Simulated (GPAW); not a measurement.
# NaCNO (P1) in GPAW: single point with PBE

Aim: the single point of NaCNO with PBE.

All numbers are computed with GPAW 26.7.0; they aren't measurements. Logs are shortened: lines on timing, memory, paths and dates and some standing lists are left out, and cuts for length are marked. The log counts tension as positive stress, the text compression.

**1. The cell of the first run**

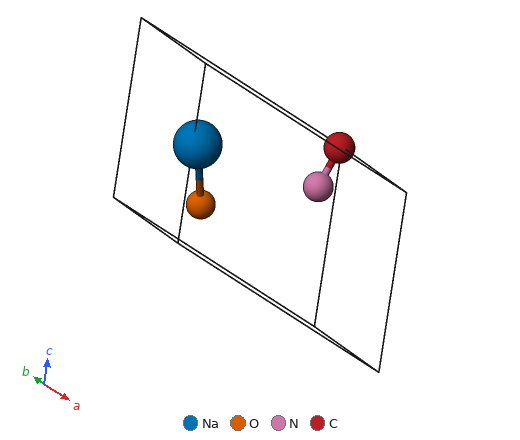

The structure, seen slightly off an axis (sodium blue, oxygen orange, nitrogen pink, carbon red).

The cell comes from a database or a generator and needn't be the stable form of this composition.

**2. Single point, PBE (atoms moved at random, drawn with an rms of 0.05 Å)**

run.py

```python
from ase.dft.bandgap import bandgap
from ase.io import read, write
from ase.units import GPa
from gpaw import GPAW, PW

atoms = read('POSCAR')

calc = GPAW(mode=PW(800),
            xc='PBE',
            kpts={'size': (5, 5, 6), 'gamma': True},
            occupations={'name': 'fermi-dirac', 'width': 0.05},
            nbands=22,
            convergence={'density': 1e-05, 'energy': 1e-05},
            maxiter=150,
            txt='gpaw.txt')
atoms.calc = calc
energy = atoms.get_potential_energy()
forces = atoms.get_forces()
stress = atoms.get_stress()
calc.write('gs.gpw')
write('result.traj', atoms)
print(f'Energy: {energy:.6f} eV')
print('Forces (eV/A):')
print(forces.round(4))
print('Stress (GPa):', (stress / GPa).round(3))
print('Fermi level:', round(calc.get_fermi_level(), 4), 'eV')
print(f'Gap: {bandgap(calc)[0]:.4f} eV, direct: {bandgap(calc, direct=True)[0]:.4f} eV')
```

POSCAR

```
NaCNO
1.0
    4.3952153840     -4.7442731173      0.0000000000
    4.3952153840      4.7442731173      0.0000000000
   -4.0968447994      0.0000000000      4.4048647483
Na O N C
1 1 1 1
Direct
    0.0353650000      0.0443350000      0.5635670000
    0.1102110000      0.1038220000      0.2678740000
    0.8808810000      0.8791700000      0.7226790000
    0.9855520000      0.9906180000      0.9865120000
```

Potentials or basis: GPAW PAW data sets (gpaw-data 1.2.1), pw.

Launch:

```console
$ OMP_NUM_THREADS=1 python run.py
```

gpaw.txt:

```text
__  _  _
 | _ |_)|_||  |
 |__||  | ||/\| - 26.7.0

Input parameters:
  mode=PW(ecut=800.0),
  convergence={'density': 1e-05, 'energy': 1e-05},
  kpts=MonkhorstPack(size=(5, 5, 6), gamma=True),
  maxiter=150,
  nbands=22,
  occupations=Occupations(name='fermi-dirac', width=0.05),
  xc=XC(name='PBE')

Diagonalizing LCAO Hamiltonian
Converting LCAO to pw mode

                       C
                        N
       Na

            O

Atoms  # Å, Bohr magnetons
|   | symbol |         x |         y |        z |    initial magnetic moments |
|---|--------|-----------|-----------|----------|-----------------------------|
| 0 |     Na | -1.958548 |  0.042556 | 2.482436 | ( 0.0000,  0.0000,  0.0000) |
| 1 |      O | -0.156717 | -0.030311 | 1.179949 | ( 0.0000,  0.0000,  0.0000) |
| 2 |      N |  4.775100 | -0.008117 | 3.183303 | ( 0.0000,  0.0000,  0.0000) |
| 3 |      C |  4.644106 |  0.024034 | 4.345452 | ( 0.0000,  0.0000,  0.0000) |

Unit cell  # Å
| periodic |         x |         y |        z |  lengths |     angles |
|----------|-----------|-----------|----------|----------|------------|
|      yes |  4.395215 | -4.744273 | 0.000000 | 6.467306 | 117.570470 |
|      yes |  4.395215 |  4.744273 | 0.000000 | 6.467306 | 117.570470 |
|      yes | -4.096845 |  0.000000 | 4.404865 | 6.015561 |  94.374385 |

Number of symmetries: 1
Symmetry operations  # r_c * U_cc + t_c -> r_c
|   | kind |            matrix            |
|---|------|------------------------------|
| 0 |  E   |  1, 0, 0,  0, 1, 0,  0, 0, 1 |

BZ-sampling:
  Number of BZ points: 150
  Number of IBZ points: 76

  Monkhorst-Pack size: [5, 5, 6]
  Monkhorst-Pack shift: [0.0, 0.0, 0.08333333333333333]

K-points  # in reciprocal-cell coordinates
|     |                                coordinates |     weight |
|-----|--------------------------------------------|------------|
|   0 | (  0.00000000,   0.00000000,   0.00000000) | 0.00666667 |
|   1 | (  0.00000000,   0.00000000,   0.16666667) | 0.01333333 |
|   2 | (  0.00000000,   0.00000000,   0.33333333) | 0.01333333 |
|   3 | (  0.00000000,   0.00000000,   0.50000000) | 0.00666667 |
|   4 | (  0.00000000,   0.20000000,  -0.33333333) | 0.01333333 |
|   5 | (  0.00000000,   0.20000000,  -0.16666667) | 0.01333333 |
|   6 | (  0.00000000,   0.20000000,   0.00000000) | 0.01333333 |
|   7 | (  0.00000000,   0.20000000,   0.16666667) | 0.01333333 |
|   8 | (  0.00000000,   0.20000000,   0.33333333) | 0.01333333 |
|   9 | (  0.00000000,   0.20000000,   0.50000000) | 0.01333333 |
| ... |                                            |            |
|  75 | (  0.40000000,   0.40000000,   0.50000000) | 0.01333333 |

Plane wave coefficients: 9472
Cutoff: 800.0 eV

Spin-components: 1 (collinear spins)
Bands:           22
Projectors:      20
Spin-degeneracy: 2
Datatype:        complex128

Parallelization:
  kpt:    1
  domain: 1
  band:   1

Density:
  Valence electrons: 22.0
  Components: 1
  Grid points: [45 45 40]
  Charge: 0.0  # |e|

Potential:
  Grid points: [45 45 40]

species:
  Na:
    name:    Sodium
    Z:       11.0
    valence: 7
    core:    4
    charge:  0.0  # [|e|]
    compensation charges:
      type: gauss
      rc: 0.37  # [Å]
      lmax: 2
    cutoffs:
      filter: 2.17  # [Å]
      core: 2.59  # [Å]
    projectors
    | kind |    occ | energy [eV] | rcut [Å] |
    |------|--------|-------------|----------|
    |   3s |  1.000 |      -2.744 |    1.201 |
    |   2p |  6.000 |     -28.672 |    1.217 |
    |   3p |  0.000 |      -0.743 |    1.217 |
    |    s |        |      24.468 |    1.201 |
    |    d |        |       0.000 |    1.238 |

    Using partial waves for Na as LCAO basis

  O:
    name:    Oxygen
    Z:       8.0
    valence: 6
    core:    2
    charge:  0.0  # [|e|]
    compensation charges:
      type: gauss
      rc: 0.21  # [Å]
      lmax: 2
    cutoffs:
      filter: 1.17  # [Å]
      core: 0.83  # [Å]
    projectors
    | kind |    occ | energy [eV] | rcut [Å] |
    |------|--------|-------------|----------|
    |   2s |  2.000 |     -23.961 |    0.688 |
    |   2p |  4.000 |      -9.029 |    0.598 |
    |    s |        |       3.251 |    0.688 |
    |    p |        |      18.182 |    0.598 |
    |    d |        |       0.000 |    0.619 |

    Using partial waves for O as LCAO basis

  N:
    name:    Nitrogen
    Z:       7.0
    valence: 5
    core:    2
    charge:  0.0  # [|e|]
    compensation charges:
      type: gauss
      rc: 0.18  # [Å]
      lmax: 2
    cutoffs:
      filter: 1.11  # [Å]
      core: 0.96  # [Å]
    projectors
    | kind |    occ | energy [eV] | rcut [Å] |
    |------|--------|-------------|----------|
    |   2s |  2.000 |     -18.583 |    0.603 |
    |   2p |  3.000 |      -7.089 |    0.529 |
    |    s |        |       8.629 |    0.603 |
    |    p |        |      20.123 |    0.529 |
    |    d |        |       0.000 |    0.577 |

    Using partial waves for N as LCAO basis

  C:
    name:    Carbon
    Z:       6.0
    valence: 4
    core:    2
    charge:  0.0  # [|e|]
    compensation charges:
      type: gauss
      rc: 0.20  # [Å]
      lmax: 2
    cutoffs:
      filter: 1.14  # [Å]
      core: 1.14  # [Å]
    projectors
    | kind |    occ | energy [eV] | rcut [Å] |
    |------|--------|-------------|----------|
    |   2s |  2.000 |     -13.751 |    0.635 |
    |   2p |  2.000 |      -5.284 |    0.635 |
    |    s |        |      13.461 |    0.635 |
    |    p |        |      21.927 |    0.635 |
    |    d |        |       0.000 |    0.635 |

    Using partial waves for C as LCAO basis

Reference energy: -8968.812418  # eV

eigensolver:
  PPCG
  Converge bands: occupied
  niter=2

density mixing:
  MSR1-Mixer
  Pratt-step length: 0.05
  Maximum mixing coefficient: 0.75
  Old densities: 10
  SVD Regularization: 0.005
  Good broyden scale: 1.0
  Trust region scale: 1.0
  Backstep threshold: 4.0
  History deletion threshold: 6.0
  Fourier metric: weight=20.0, sigma=0.015

occupation numbers:
  Fermi-Dirac:
    width: 0.0500  # eV

poisson solver:
  ecut: 6400.0  # eV

xc functional:
  name: PBE with 2 nearest neighbor stencil

convergence criteria:
- Maximum integral of absolute [dens]ity change: 1e-05 electrons / valence electron
- Maximum [total energy] change in last 3 cyles: 1e-05 eV / valence electron
- Maximum integral of absolute [eigenst]ate change: 4e-08 eV^2 / valence electron
maximum number of iterations: 150

SCF iterations
|iter     | |      energy | eigst |  dens |
|---------|-|-------------|-------|-------|
|iter:   1| |  -30.313385 | +0.44 |       |
|iter:   2| |  -29.595774 | -1.34 | -0.83 |
|iter:   3| |  -26.949807 | -0.61 | -0.88 |
|iter:   4| |  -26.932511 | -2.34 | -1.40 |
|iter:   5| |  -26.938328 | -2.72 | -1.76 |
|iter:   6| |  -26.930779 | -3.06 | -2.11 |
|iter:   7| |  -26.930854 | -4.60 | -2.74 |
|iter:   8| |  -26.930865c| -5.53 | -3.22 |
|iter:   9| |  -26.930867c| -6.48 | -3.68 |
|iter:  10| |  -26.930867c| -7.48c| -4.18 |
|iter:  11| |  -26.930867c| -8.22c| -5.17c|

Converged in 11 steps
Energy contributions relative to reference atoms: (reference = -8968.812418)

Energy contributions:
  Kinetic:          30.779367
  Coulomb:         -32.020336
  Zero:              0.306660
  External:          0.000000
  Xc:              -25.996558
  Entropy:          -0.000000
  Spinorbit:         0.000000
  ----------------------------
  Free energy:     -26.930867
  Extrapolated:    -26.930867

dipole moment: (0.852035, 0.167015, 7.916624)  # |e|*Ang

Fermi level: -2.224
Eigenvalues  # (at kpt = [0.000, 0.000, 0.000])
| band index |      eig [eV] | occ [0-2] |
|------------|---------------|-----------|
|          0 |       -26.328 |     2.000 |
|        ... |               |           |
|          3 |       -23.880 |     2.000 |
|          4 |       -19.781 |     2.000 |
|          5 |       -10.043 |     2.000 |
|          6 |        -8.051 |     2.000 |
|          7 |        -7.916 |     2.000 |
|          8 |        -6.737 |     2.000 |
|          9 |        -4.468 |     2.000 |
|         10 |        -4.240 |     2.000 |
|         11 |        -0.294 |     0.000 |
|         12 |         3.235 |     0.000 |
|         13 |         3.361 |     0.000 |
|         14 |         4.278 |     0.000 |
|         15 |         4.557 |     0.000 |
|         16 |         4.668 |     0.000 |
|         17 |         5.394 |     0.000 |
|         18 |         5.465 |     0.000 |
|        ... |               |           |
|         21 |         6.165 |     0.000 |

Gap: 3.903 eV
Transition (v -> c):
  (s=0, k=48, n=10, [0.40, -0.40, 0.00]) -> (s=0, k=0, n=11, [0.00, 0.00, 0.00])
Direct/indirect transitions are different
Direct gap: 3.947 eV
Transition at: (s=0, k=0, n=10, [0.00, 0.00, 0.00])

Forces  # eV/Ang
|        x |        y |        z |
|----------|----------|----------|
|  0.39907 |  0.00421 | -0.27271 |  # Na   0
| -0.23751 |  0.28522 | -0.96236 |  # O    1
|  0.06748 |  0.17451 | -2.30279 |  # N    2
| -0.22917 | -0.46406 |  3.53819 |  # C    3

Stress tensor  # eV/Ang^3
|         x |         y |         z |
|-----------|-----------|-----------|
| -0.001448 | -0.000086 |  0.003610 |
| -0.000086 |  0.001674 | -0.000632 |
|  0.003610 | -0.000632 | -0.008833 |

# Writing to gs.gpw (mode='')
```

Wall time 2.8 min (1 thread of INTEL XEON PLATINUM 8581C at 2.30GHz (Emerald Rapids), shared host); peak memory 0.73 GiB.

Results:

| Item | Value |
| --- | --- |
| Free energy | -26.9309 eV |
| Pressure | 0.5 GPa |
| Largest force | 3.576 eV/Å |
| Band gap on the k mesh | 3.90 eV, indirect (least direct gap 3.95 eV) |

Forces on the atoms (eV/Å):
```
Na   0.399  0.004 -0.273
O   -0.238  0.285 -0.962
N    0.067  0.175 -2.303
C   -0.229 -0.464  3.538
```

Levels at points of the mesh, in eV from the valence-band top:
```tsv
k point	band 8	band 9	band 10	band 11	band 12	band 13	band 14	band 15
(0.00, 0.00, 0.00)	-3.72	-2.54	-0.27	-0.04	3.90	7.43	7.56	8.48
(0.00, 0.00, 0.50)	-3.74	-2.58	-0.12	0.00	5.54	6.09	6.81	7.39
```

Caveat: an odd mesh through Γ misses points on the zone boundary, where band edges often lie.
